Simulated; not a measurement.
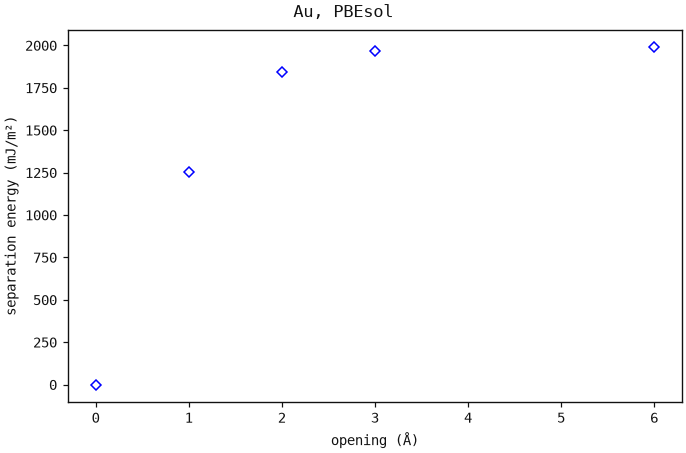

The plot gives the computed separation energy against opening for Au, space group Fm-3m (No. 225).

The given structure:
```xyz
6
Lattice="2.0419 -2.0419 0.0000 2.0419 0.0000 -2.0419 8.1677 8.1677 8.1677" Properties=species:S:1:pos:R:3 pbc="T T T"
Au    3.4031   -0.6808   -0.6808
Au    7.4870    7.4870    7.4870
Au    3.4031    1.3612    1.3612
Au    7.4870    3.4031    3.4031
Au    3.4031    3.4031    3.4031
Au    7.4870    5.4450    5.4450
```

How it was computed, with an electronic-structure code: rigid opening of a crystal across a plane by lengthening cell vector c along the normal, one cut a cell, unrelaxed, by plane-wave density functional theory with PAW datasets, free energies less that of the undisturbed cell; scalar-relativistic. Level: PBEsol, no spin polarisation.

- wave cutoff: 420 eV
- k mesh: 23×23×5
- occupations: Gaussian
- smearing width: 0.15 eV
- k shift: (0, 0, 0) (mesh steps)
- start: relaxed
- height of the cut: 0 (fraction of cell vector c)

The point at opening 0.5 Å is left out of the plot. What does the calculation give there?

| opening (Å) | separation energy (mJ/m²) |
| --- | --- |
| 0.5 | 581.8 |

Timing: 6 of the runs behind this (PBEsol single point; inputs of 6 atoms) needed 35 to 56 s of wall time each (median 44 s), on 2 threads of Arm Neoverse V2. Launch command: `dft run input.yaml --threads 2 --pin off --max-ram 5120MiB --backend cpu --events-out ev --progress --plain --runs-dir out`. The hosts were shared with other jobs. The program was a development build.
